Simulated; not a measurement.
## Single-point calculation, with input and output: TaNi$_{3}$ (part 2 of 2)

TaNi$_{3}$ (Fmmm, 4 atoms in the cell); DFT, LDA+U, PAW with the program's default frozen-core files, scalar-relativistic, Ueff = 4 eV on Ni d; Ueff = 4 eV on Ta d, spin-polarised; cutoff 420 eV, 8×8×8 k-mesh, Fermi–Dirac smearing of 0.05 eV, collinear spins. The structure derives from a Materials Project entry. It belongs to a series of runs on one base structure; here: U = 4 eV on Ni d and Ta d, PAW files.

Geometry of the input (Å; fractional positions):
```
0.0000  2.5511  3.7045
2.5464  0.0000  3.7045
2.5464  2.5511  0.0000
Ta 0.0000  0.0000  0.0000
Ni 0.5000  0.5000  0.5000
Ni 0.2500  0.2500  0.2500
Ni 0.7500  0.7500  0.7500
```

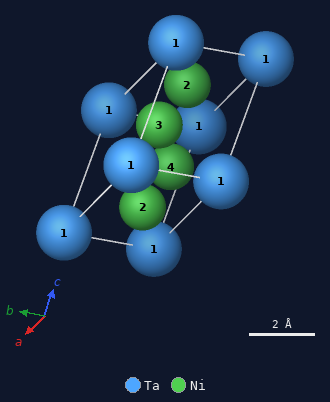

**Figure 1.** The structure (spheres-only view of the reduced cell, seen at an oblique angle; atoms are numbered from 1 in the order of the input). An atom can appear more than once, as a periodic image.

The program's output, continued:
```
--- Forces (eV/Å), atoms counted from 1 ---
  atom   1  Ta     0.00000000     0.00000000     0.00000000
  atom   2  Ni     0.00000000     0.00000000     0.00000000
  atom   3  Ni     0.00000000     0.00000000     0.00000000
  atom   4  Ni    -0.00000000     0.00000000     0.00000000
  max |Σ_I F_I| component: 0.00e0 eV/Å
--- Stress (GPa, compression-positive) ---
       -8.082419       0.000000       0.000000
        0.000000      -8.502871       0.000000
        0.000000       0.000000      -7.677147
  P = ⅓ Tr σ = -8.0875 GPa (-80.875 kbar)
--- Band table (eV; the first three rows and the last of 190) ---
  k-point 0 ↑: bands = ["-82.0757", "-82.0503", "-82.0472", "-49.6188", "-43.0558", "-43.0502", "-42.9970", "-42.9670", "-42.9264", "-42.9261", "-42.8389", "-42.8372", "-42.6854", "-16.0829", "-16.0822", "-16.0353", "10.1365", "13.8529", "14.5434", "14.5513", "14.9548", "15.8708", "15.8791", "15.9437", "15.9553", "16.4674", "16.7440", "16.7569", "17.1850", "17.3831", "17.6933", "18.5777", "20.3011", "20.3912", "20.3925", "20.4304", "21.5840", "22.9709", "27.2692", "27.2770", "28.0925", "29.8383", "29.9228", "29.9395"]
  k-point 1 ↑: bands = ["-82.0749", "-82.0511", "-82.0475", "-49.6189", "-43.0564", "-43.0507", "-42.9951", "-42.9662", "-42.9235", "-42.9228", "-42.8424", "-42.8407", "-42.6858", "-16.0954", "-16.0833", "-16.0358", "10.4189", "13.9987", "14.6285", "14.6642", "15.0015", "15.5454", "15.6233", "16.1167", "16.2171", "16.4939", "16.7280", "16.7984", "17.2654", "17.3808", "17.6403", "18.4498", "19.2580", "20.1373", "20.4868", "20.5146", "22.3578", "22.5221", "26.2269", "27.6825", "27.9113", "28.8451", "30.0873", "30.8876"]
  k-point 2 ↑: bands = ["-82.0726", "-82.0530", "-82.0485", "-49.6189", "-43.0582", "-43.0513", "-42.9895", "-42.9652", "-42.9155", "-42.9130", "-42.8528", "-42.8505", "-42.6866", "-16.1265", "-16.0853", "-16.0369", "11.2212", "14.3954", "14.7793", "14.9879", "15.0714", "15.3449", "15.4710", "16.1276", "16.2337", "16.5209", "16.8383", "16.8508", "17.2502", "17.3648", "17.4757", "18.0335", "18.1821", "19.6297", "20.5226", "20.7646", "21.4428", "22.9579", "24.5959", "26.8690", "28.5662", "29.5561", "30.8873", "31.0073"]
  k-point 94 ↓: bands = ["-82.0649", "-82.0605", "-82.0435", "-49.6212", "-43.0610", "-43.0557", "-42.9846", "-42.9675", "-42.9191", "-42.9191", "-42.8407", "-42.8389", "-42.6951", "-16.0780", "-16.0772", "-16.0505", "12.5264", "13.4868", "13.5085", "14.0833", "14.4661", "14.4679", "15.3436", "15.6139", "16.7192", "17.2091", "17.2176", "17.2665", "17.7615", "17.7899", "17.7940", "17.9767", "18.5766", "20.8794", "21.7847", "21.9583", "21.9636", "22.1482", "22.1548", "22.7930", "30.2666", "30.7198", "32.0874", "32.1001"]
Occupation matrices written to [file]
--- Löwdin populations: 4 sites ---
  site symbol       q [e]    m [muB]
     0     Ta     12.7695    -0.0000
     1     Ni     17.9059     0.0000
     2     Ni     17.8204     0.0000
     3     Ni     17.8204     0.0000
  spilling = 0.010206 (of n_electrons = 67.000000)
--- Occupation matrices: 4 shells (run DFT+U table (all-electron-ortho-atomic); ε = 4.56e-4) ---
  Ta0 d_5D: site group D2h (mmm)
  Ta0 d_5D up     Tr n = 1.9675  λ = 0.336 0.361 0.369 0.451 0.451  [z2 1.00 (Eg 1.00) Ag(1.00) | xy 1.00 (Eg 1.00) B2g(1.00) | x2-y2 1.00 (T2g 1.00) Ag(1.00) | 2× xz 0.50 (T2g 1.00) B1g(0.50)]
  Ta0 d_5D dn     Tr n = 1.9675  λ = 0.336 0.361 0.369 0.451 0.451  [z2 1.00 (Eg 1.00) Ag(1.00) | xy 1.00 (Eg 1.00) B2g(1.00) | x2-y2 1.00 (T2g 1.00) Ag(1.00) | 2× xz 0.50 (T2g 1.00) B1g(0.50)]
  Ni1 d_3D: site group D2h (mmm)
  Ni1 d_3D up     Tr n = 4.4915  λ = 0.879 0.890 0.897 0.898 0.928  [xy 1.00 (Eg 1.00) B2g(1.00) | x2-y2 1.00 (T2g 1.00) Ag(1.00) | 2× xz 0.50 (T2g 1.00) B1g(0.50) | z2 1.00 (Eg 1.00) Ag(1.00)]
  Ni1 d_3D dn     Tr n = 4.4915  λ = 0.879 0.890 0.897 0.898 0.928  [xy 1.00 (Eg 1.00) B2g(1.00) | x2-y2 1.00 (T2g 1.00) Ag(1.00) | 2× xz 0.50 (T2g 1.00) B1g(0.50) | z2 1.00 (Eg 1.00) Ag(1.00)]
  Ni2 d_3D: site group D2 (222)
  Ni2 d_3D up     Tr n = 4.4815  λ = 0.863 0.894 0.895 0.895 0.934  [x2-y2 1.00 (T2g 1.00) A(1.00) | z2 1.00 (Eg 1.00) A(1.00) | 2× xz 0.50 (T2g 1.00) B1(0.50) | xy 1.00 (Eg 1.00) B2(1.00)]
  Ni2 d_3D dn     Tr n = 4.4815  λ = 0.863 0.894 0.895 0.895 0.934  [x2-y2 1.00 (T2g 1.00) A(1.00) | z2 1.00 (Eg 1.00) A(1.00) | 2× xz 0.50 (T2g 1.00) B1(0.50) | xy 1.00 (Eg 1.00) B2(1.00)]
  Ni3 d_3D: site group D2 (222)
  Ni3 d_3D up     Tr n = 4.4815  λ = 0.863 0.894 0.895 0.895 0.934  [x2-y2 1.00 (T2g 1.00) A(1.00) | z2 1.00 (Eg 1.00) A(1.00) | 2× xz 0.50 (T2g 1.00) B1(0.50) | xy 1.00 (Eg 1.00) B2(1.00)]
  Ni3 d_3D dn     Tr n = 4.4815  λ = 0.863 0.894 0.895 0.895 0.934  [x2-y2 1.00 (T2g 1.00) A(1.00) | z2 1.00 (Eg 1.00) A(1.00) | 2× xz 0.50 (T2g 1.00) B1(0.50) | xy 1.00 (Eg 1.00) B2(1.00)]
  Tr n, λ and their labels are of the run-group-symmetrised matrices; stabiliser: 16 of 16 elements of G0×{1,Θ} (closed), max defect 1.1e-5 at τ = 9.7e-5
```

File occupations.tsv:
```
# site	symbol	l	channel	k	occupation	cluster	real_ylm_label	real_ylm_weight	cubic_label	cubic_weight	pseudocubic_irrep	site_irrep	w_site_irrep	cell_site_irrep	w_cell_site_irrep
# projection_atom_Ta: [Kr 4d10 4f14] 5s2 5p6 5d3 6s2
# projection_atom_Ni: [Ne] 3s2 3p6 3d8 4s2
# site_irrep/w_site_irrep = the cluster's dominant irrep under the shell's site group (Mulliken, in the setting of the per-shell frame z, x; double-valued rows on a spinor block under rep=spin_orbital) and its weight, the cluster's purity; - without a site group
# cell_site_irrep/w_cell_site_irrep = the same under the site's group on the run's cell, the crystal's operations that keep its lattice, with its own per-shell comment where it differs; - as there, and where that group is no smaller or either group is refused
# per-shell comment: orbit = the lowest-index site symmetry-equivalent to the shell's (equal orbit: frames transported one onto the other, site_irrep comparable row by row); site group = Schoenflies (Hermann-Mauguin) with its order |G| and the Cartesian reference frame z, x its Mulliken setting refers to; rep = the representation it acts by
# run-wide comments: labels = the matrices that occupation, Tr n and the labels are of; stabiliser = how many of the operations of the cell's group, counted once without and once with time reversal, leave the matrices, ahead of any post-hoc average, as they are within tolerance, on spinors without spin-orbit coupling up to a turn of all spins (closed: these form a group); max_defect = the most by which one of these changes a shell's matrix (Frobenius norm, both spins together: an unpolarised matrix counts once for each spin)
# basis = run DFT+U table (all-electron-ortho-atomic)
# labels = run-group-symmetrised matrices
# epsilon = 4.559316e-4 provisional = false under_converged = false
# stabiliser = 16/16 closed max_defect = 1.097676e-5 tolerance = 9.671769e-5
# site 0 Ta l=2_5D: orbit=0, site group D2h (mmm), |G|=8, z=[0.000000, 1.000000, 0.000000], x=[1.000000, 0.000000, 0.000000], rep=spin
0	Ta	2_5D	up	0	0.336137	0	z2	0.9999	z2	0.9999	Eg	Ag	1.0000	-	-
0	Ta	2_5D	up	1	0.360707	1	xy	1.0000	xy	1.0000	Eg	B2g	1.0000	-	-
0	Ta	2_5D	up	2	0.368938	2	x2-y2	0.9999	x2-y2	0.9999	T2g	Ag	1.0000	-	-
0	Ta	2_5D	up	3	0.450795	3	xz	0.5000	xz	0.5000	T2g	B1g	0.5000	-	-
0	Ta	2_5D	up	4	0.450960	3	xz	0.5000	xz	0.5000	T2g	B1g	0.5000	-	-
# Tr n = 1.967536
0	Ta	2_5D	dn	0	0.336137	0	z2	0.9999	z2	0.9999	Eg	Ag	1.0000	-	-
0	Ta	2_5D	dn	1	0.360714	1	xy	1.0000	xy	1.0000	Eg	B2g	1.0000	-	-
0	Ta	2_5D	dn	2	0.368939	2	x2-y2	0.9999	x2-y2	0.9999	T2g	Ag	1.0000	-	-
0	Ta	2_5D	dn	3	0.450796	3	xz	0.5000	xz	0.5000	T2g	B1g	0.5000	-	-
0	Ta	2_5D	dn	4	0.450962	3	xz	0.5000	xz	0.5000	T2g	B1g	0.5000	-	-
# Tr n = 1.967548
# site 1 Ni l=2_3D: orbit=1, site group D2h (mmm), |G|=8, z=[0.000000, 1.000000, 0.000000], x=[1.000000, 0.000000, 0.000000], rep=spin
1	Ni	2_3D	up	0	0.879007	0	xy	1.0000	xy	1.0000	Eg	B2g	1.0000	-	-
1	Ni	2_3D	up	1	0.889744	1	x2-y2	0.9999	x2-y2	0.9999	T2g	Ag	1.0000	-	-
1	Ni	2_3D	up	2	0.897482	2	xz	0.5000	xz	0.5000	T2g	B1g	0.5000	-	-
1	Ni	2_3D	up	3	0.897571	2	xz	0.5000	xz	0.5000	T2g	B1g	0.5000	-	-
1	Ni	2_3D	up	4	0.927694	3	z2	0.9999	z2	0.9999	Eg	Ag	1.0000	-	-
# Tr n = 4.491498
1	Ni	2_3D	dn	0	0.879007	0	xy	1.0000	xy	1.0000	Eg	B2g	1.0000	-	-
1	Ni	2_3D	dn	1	0.889743	1	x2-y2	0.9999	x2-y2	0.9999	T2g	Ag	1.0000	-	-
1	Ni	2_3D	dn	2	0.897481	2	xz	0.5000	xz	0.5000	T2g	B1g	0.5000	-	-
1	Ni	2_3D	dn	3	0.897571	2	xz	0.5000	xz	0.5000	T2g	B1g	0.5000	-	-
1	Ni	2_3D	dn	4	0.927694	3	z2	0.9999	z2	0.9999	Eg	Ag	1.0000	-	-
# Tr n = 4.491496
# site 2 Ni l=2_3D: orbit=2, site group D2 (222), |G|=4, z=[0.000000, 1.000000, 0.000000], x=[1.000000, 0.000000, 0.000000], rep=spin
2	Ni	2_3D	up	0	0.862875	0	x2-y2	1.0000	x2-y2	1.0000	T2g	A	1.0000	-	-
2	Ni	2_3D	up	1	0.894314	1	z2	1.0000	z2	1.0000	Eg	A	1.0000	-	-
2	Ni	2_3D	up	2	0.895073	2	xz	0.5000	xz	0.5000	T2g	B1	0.5000	-	-
2	Ni	2_3D	up	3	0.895264	2	xz	0.5000	xz	0.5000	T2g	B1	0.5000	-	-
2	Ni	2_3D	up	4	0.934000	3	xy	1.0000	xy	1.0000	Eg	B2	1.0000	-	-
# Tr n = 4.481526
2	Ni	2_3D	dn	0	0.862875	0	x2-y2	1.0000	x2-y2	1.0000	T2g	A	1.0000	-	-
2	Ni	2_3D	dn	1	0.894314	1	z2	1.0000	z2	1.0000	Eg	A	1.0000	-	-
2	Ni	2_3D	dn	2	0.895073	2	xz	0.5000	xz	0.5000	T2g	B1	0.5000	-	-
2	Ni	2_3D	dn	3	0.895264	2	xz	0.5000	xz	0.5000	T2g	B1	0.5000	-	-
2	Ni	2_3D	dn	4	0.933999	3	xy	1.0000	xy	1.0000	Eg	B2	1.0000	-	-
# Tr n = 4.481524
# site 3 Ni l=2_3D: orbit=2, site group D2 (222), |G|=4, z=[0.000000, 1.000000, 0.000000], x=[1.000000, 0.000000, 0.000000], rep=spin
3	Ni	2_3D	up	0	0.862875	0	x2-y2	1.0000	x2-y2	1.0000	T2g	A	1.0000	-	-
3	Ni	2_3D	up	1	0.894314	1	z2	1.0000	z2	1.0000	Eg	A	1.0000	-	-
3	Ni	2_3D	up	2	0.895073	2	xz	0.5000	xz	0.5000	T2g	B1	0.5000	-	-
3	Ni	2_3D	up	3	0.895264	2	xz	0.5000	xz	0.5000	T2g	B1	0.5000	-	-
3	Ni	2_3D	up	4	0.934000	3	xy	1.0000	xy	1.0000	Eg	B2	1.0000	-	-
# Tr n = 4.481526
3	Ni	2_3D	dn	0	0.862875	0	x2-y2	1.0000	x2-y2	1.0000	T2g	A	1.0000	-	-
3	Ni	2_3D	dn	1	0.894314	1	z2	1.0000	z2	1.0000	Eg	A	1.0000	-	-
3	Ni	2_3D	dn	2	0.895073	2	xz	0.5000	xz	0.5000	T2g	B1	0.5000	-	-
3	Ni	2_3D	dn	3	0.895264	2	xz	0.5000	xz	0.5000	T2g	B1	0.5000	-	-
3	Ni	2_3D	dn	4	0.933999	3	xy	1.0000	xy	1.0000	Eg	B2	1.0000	-	-
# Tr n = 4.481524
```

File populations.tsv:
```
# site	symbol	l	j	q_up	q_dn
# orbitals = lowdin
# n_electrons = 67.000000
# spilling = 0.010206
# projection_atom_Ta: [Kr 4d10 4f14] 5s2 5p6 5d3 6s2
# projection_atom_Ni: [Ne] 3s2 3p6 3d8 4s2
0	Ta	0_5S	-	0.982302	0.982302
0	Ta	0_6S	-	0.509749	0.509749
0	Ta	1_5P	-	2.994469	2.994469
0	Ta	2_5D	-	1.898240	1.898253
1	Ni	0_3S	-	0.995914	0.995914
1	Ni	0_4S	-	0.442954	0.442954
1	Ni	1_3P	-	2.996555	2.996555
1	Ni	2_3D	-	4.517507	4.517505
2	Ni	0_3S	-	0.996180	0.996180
2	Ni	0_4S	-	0.409894	0.409894
2	Ni	1_3P	-	2.997467	2.997467
2	Ni	2_3D	-	4.506653	4.506652
3	Ni	0_3S	-	0.996180	0.996180
3	Ni	0_4S	-	0.409894	0.409894
3	Ni	1_3P	-	2.997467	2.997467
3	Ni	2_3D	-	4.506653	4.506652
```

File rho_z.tsv:
```
# z_ang	rho[e/angstrom^3]	rho_spin[e/angstrom^3]
# format = dft-planar-average/11
# lattice	0.000000000	2.551148157	3.704544335
# lattice	2.546389710	0.000000000	3.704544335
# lattice	2.546389710	2.551148157	0.000000000
# sites	4
# site	73	0.000000000	0.000000000	0.000000000
# site	28	2.546389710	2.551148157	3.704544335
# site	28	1.273194855	1.275574078	1.852272167
# site	28	3.819584565	3.826722235	5.556816502
0.000000	8.326114e-1	-7.306825e-7
0.144180	8.518258e-1	-6.947590e-7
0.288360	9.178416e-1	-6.099148e-7
0.432541	1.067007e0	-5.149547e-7
0.576721	1.346068e0	-4.170934e-7
0.720901	1.705943e0	-2.987750e-7
0.865081	1.927118e0	-1.831455e-7
1.009261	1.814427e0	-1.236661e-7
1.153442	1.473947e0	-1.053226e-7
1.297622	1.217994e0	-6.135791e-8
1.441802	1.257177e0	4.297683e-8
1.585982	1.555993e0	1.974999e-7
1.730162	1.848763e0	3.268848e-7
1.874343	1.848763e0	3.268848e-7
2.018523	1.555993e0	1.974999e-7
2.162703	1.257177e0	4.297683e-8
2.306883	1.217994e0	-6.135791e-8
2.451064	1.473947e0	-1.053226e-7
2.595244	1.814427e0	-1.236661e-7
2.739424	1.927118e0	-1.831455e-7
2.883604	1.705943e0	-2.987750e-7
3.027784	1.346068e0	-4.170934e-7
3.171965	1.067007e0	-5.149547e-7
3.316145	9.178416e-1	-6.099148e-7
3.460325	8.518258e-1	-6.947590e-7
```

File v_z.tsv:
```
# z_ang	v_es[eV]	v_tot_up[eV]	v_tot_dn[eV]
# format = dft-planar-average/11
# xc	lda
# density_cutoff_ev	1680
# datasets	Ta=:simpson_from_first_knot:soft:shift=-2157381	Ni=:simpson_from_first_knot:soft:shift=-2658411
# lattice	0.000000000	2.551148157	3.704544335
# lattice	2.546389710	0.000000000	3.704544335
# lattice	2.546389710	2.551148157	0.000000000
# sites	4
# site	73	0.000000000	0.000000000	0.000000000
# site	28	2.546389710	2.551148157	3.704544335
# site	28	1.273194855	1.275574078	1.852272167
# site	28	3.819584565	3.826722235	5.556816502
0.000000	6.932248e0	-6.785781e0	-6.785787e0
0.144180	6.813982e0	-6.899285e0	-6.899291e0
0.288360	6.640487e0	-7.037725e0	-7.037731e0
0.432541	6.675135e0	-6.902062e0	-6.902067e0
0.576721	6.987252e0	-6.418926e0	-6.418930e0
0.720901	7.527251e0	-5.675541e0	-5.675545e0
0.865081	8.112171e0	-4.904624e0	-4.904628e0
1.009261	8.565353e0	-4.315100e0	-4.315104e0
1.153442	8.898759e0	-3.900011e0	-3.900014e0
1.297622	9.212168e0	-3.542981e0	-3.542984e0
1.441802	9.649746e0	-3.077235e0	-3.077237e0
1.585982	1.022320e1	-2.480808e0	-2.480810e0
1.730162	1.068176e1	-2.008382e0	-2.008384e0
1.874343	1.068176e1	-2.008382e0	-2.008384e0
2.018523	1.022320e1	-2.480808e0	-2.480810e0
2.162703	9.649746e0	-3.077235e0	-3.077237e0
2.306883	9.212168e0	-3.542981e0	-3.542984e0
2.451064	8.898759e0	-3.900011e0	-3.900014e0
2.595244	8.565353e0	-4.315100e0	-4.315104e0
2.739424	8.112171e0	-4.904624e0	-4.904628e0
2.883604	7.527251e0	-5.675541e0	-5.675545e0
3.027784	6.987252e0	-6.418926e0	-6.418930e0
3.171965	6.675135e0	-6.902062e0	-6.902067e0
3.316145	6.640487e0	-7.037725e0	-7.037731e0
3.460325	6.813982e0	-6.899285e0	-6.899291e0
```

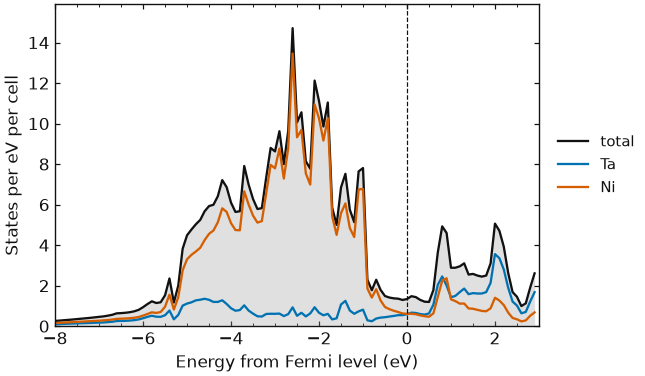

**Figure 2.** Density of states (projected on Löwdin-orthogonalised atomic shells), with energies from the Fermi level. There are states at the Fermi level: a metal at this level of theory.

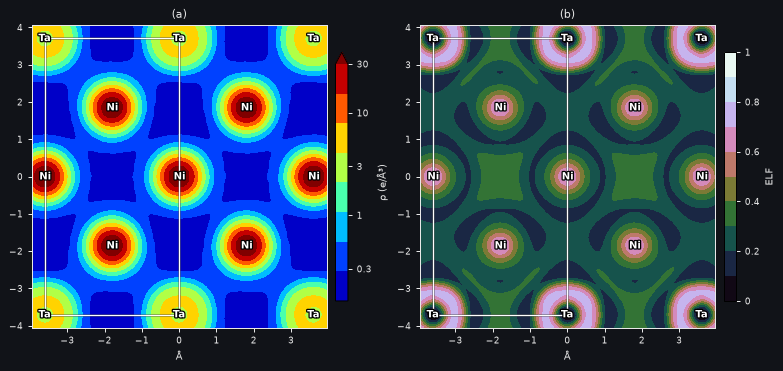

**Figure 3.** (a) valence pseudo-density; (b) electron localisation function on the (100) plane of the conventional cell. Atoms in the plane: Ta and Ni. Away from the nuclei the density in this plane falls to 0.15 e/Å³ at its lowest. The strong features right at Ta and Ni lie inside the PAW spheres (semicore, d or f shells) and say nothing about bonding. In a PAW calculation such maps are meaningful between the atoms, not at the nuclei.

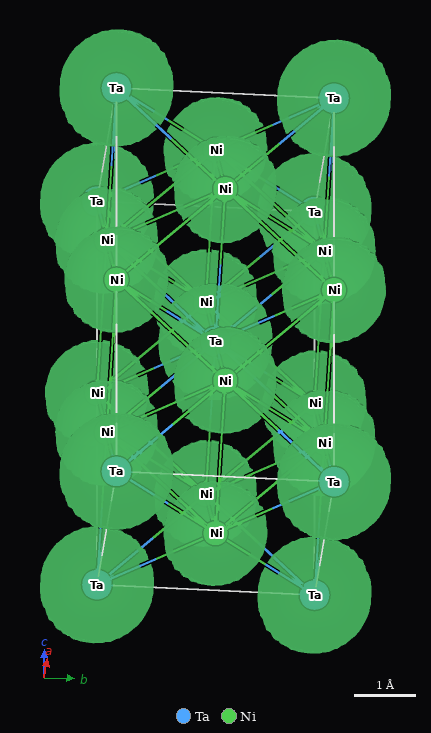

**Figure 4.** Isosurface of the valence pseudo-density at 0.8 e/Å³ (green), seen at an oblique angle. Sticks mark near contacts. The outline is the cell set on symmetry axes. At this value the density breaks into separate islands; it holds about 80 % of the electrons treated as valence (semicore included). It is pinched off along the Ta–Ni (2.55 Å) and Ni–Ni (2.55 Å) contacts. On the grid the lowest density along these lines, outside the cores, is 0.34 e/Å³ (Ta–Ni, 2.55 Å) and 0.31 e/Å³ (Ni–Ni, 2.55 Å).

Timing: the run behind this (4 atoms in its input) took 81 s (wall time) on 2 threads of Arm Neoverse V2, with a peak memory of 1.1 GiB. Launch command: `dft run input.yaml --threads 2 --pin off --max-ram 6144MiB --backend cpu --events-out ev --progress --plain --runs-dir out`. The host was shared with other jobs. The program was a development build.
